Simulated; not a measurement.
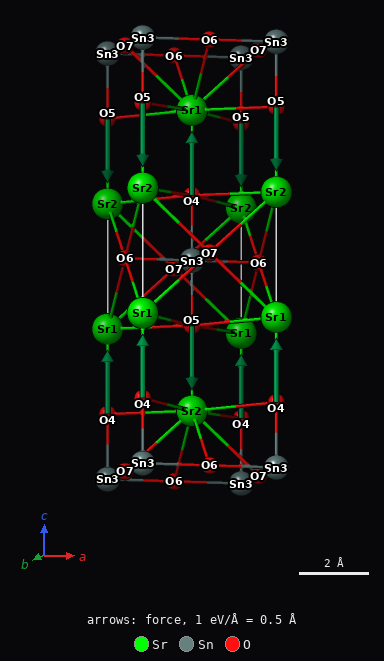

Starting geometry of crystalline Sr2SnO4 (set up in I4/mmm) (coarse preliminary run) with the computed forces as green arrows. A ball-and-stick model of the conventional cell (2 times the calculation's cell), seen from a free direction. Lengths and directions refer to the drawn axes.

Method: DFT PBE, scalar-relativistic, plane waves, PAW. (plane-wave cutoff 420 eV; k-point mesh 6 × 6 × 6; occupations gaussian; smearing width 0.1 eV; no spin polarisation; cell and atoms relaxed; force threshold 0.04 eV/Å; at most 70 steps)

What follows when this structure is relaxed?

Answer. It isn't relaxed: the largest force vector, on O atoms, is 3.82 eV/Å. The atoms end up moving mostly along the starting forces (cosine between the two patterns 1.00). The largest moves relative to the cell, 0.14 Å, are those of O4 and O5. O4 goes along +c. Largest moves by element: O 0.14 Å, Sr 0.01 Å. Sn stays in place. The volume changes by +4.8 %, with a = b 4.037 → 4.113 Å (+1.9 %), c 12.530 → 12.652 Å (+1.0 %). Some distances before and after: Sn3–O4 1.917 → 2.078 Å, Sr1–O4 2.506 → 2.396 Å, Sr1–O5 2.856 → 2.917 Å, Sn3–O6 2.018 → 2.057 Å. Among the angles between lasting bonds that change: Sr1–O5–Sr1 177.0° → 171.1°, Sr1–O5–Sr2 91.5° → 94.4°, Sr1–O5–Sn3 88.5° → 85.6°. The space group stays I4/mmm (No. 139). The energy falls by 90.1 meV per atom in 6 accepted moves (7 points after the start). The largest force component goes from 3.8 to 0.034 eV/Å. The pressure goes from 11.14 to 0.19 GPa. The SCF was repeated once at an unchanged geometry on a basis and grid sized afresh for the cell, which shifted the energy by 2.8 meV per atom at most. The run took 69 s on 1 thread of Intel(R) Xeon(R) Processor @ 2.70GHz (shared host), peak memory 0.45 GiB.
